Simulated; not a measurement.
Cell and atoms:

```
CELL_PARAMETERS angstrom
4.29916 0.00000 0.00000
0.00000 4.29916 0.00000
0.00000 0.00000 4.29916
ATOMIC_POSITIONS crystal
Hf 0.00000 0.00000 0.00000
N 0.00000 0.50000 0.00000
Hf 0.00000 0.50000 0.50000
N 0.00000 0.00000 0.50000
Hf 0.50000 0.00000 0.50000
N 0.50000 0.50000 0.50000
Hf 0.50000 0.50000 0.00000
N 0.50000 0.00000 0.00000
```

**Give a crystallographic description of this input.**

Chemical formula HfN. The atoms follow space group Fm-3m (No. 225); the Bravais lattice is face-centred cubic. Among the common structure types it is rock salt (NaCl type). Cell content 4 Hf, 4 N; Z = 4. Around each Hf lie twelve Hf and six N (3.04 Å to Hf, 2.15 Å to N). About every N there are six Hf in an octahedral arrangement at 2.15 Å. The bonds build a three-dimensional framework.

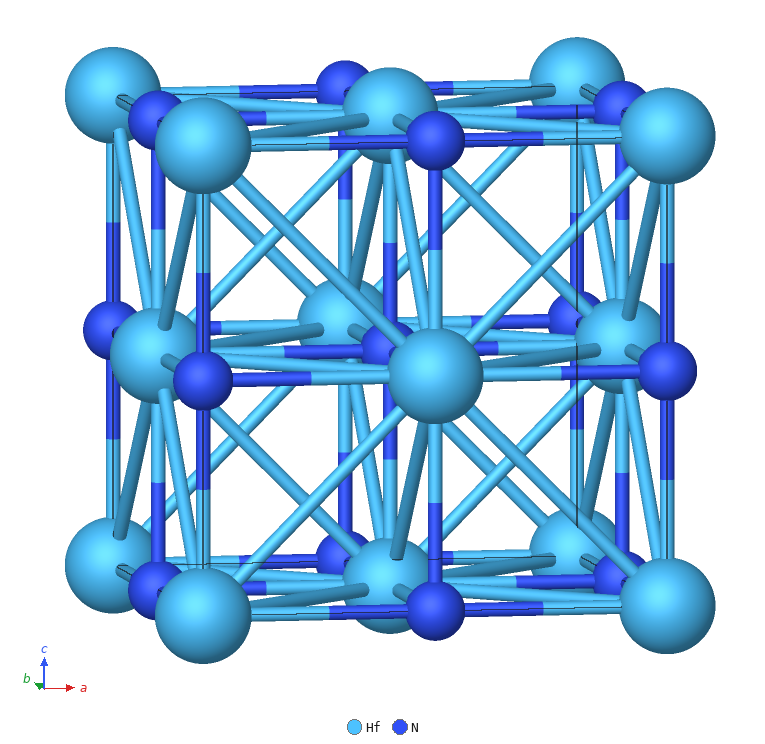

Structure drawing (ball-and-stick), viewed slightly off an axis. The lines enclose the conventional unit cell; boundary atoms appear with their images.

The cell started as a structure listed in the Materials Project. Later steps of the study changed the cell or its atoms. It went into a calculation with the program.

At this level of theory the run's own cell isn't at rest (compressed, at 53 GPa), so its distances can differ from those at equilibrium, the more so the softer the solid.

The PBEsol single point behind this (4 atoms in its input) needed 37 s (wall time) on one thread of Intel Xeon at 2.5 GHz (Skylake/Cascade Lake), with a peak memory of 0.62 GiB. Command: `dft run input.yaml --threads 1 --pin off --max-ram 2560MiB --backend cpu --events-out ev --progress --plain --runs-dir out`. The host was shared, and the program was a development build.
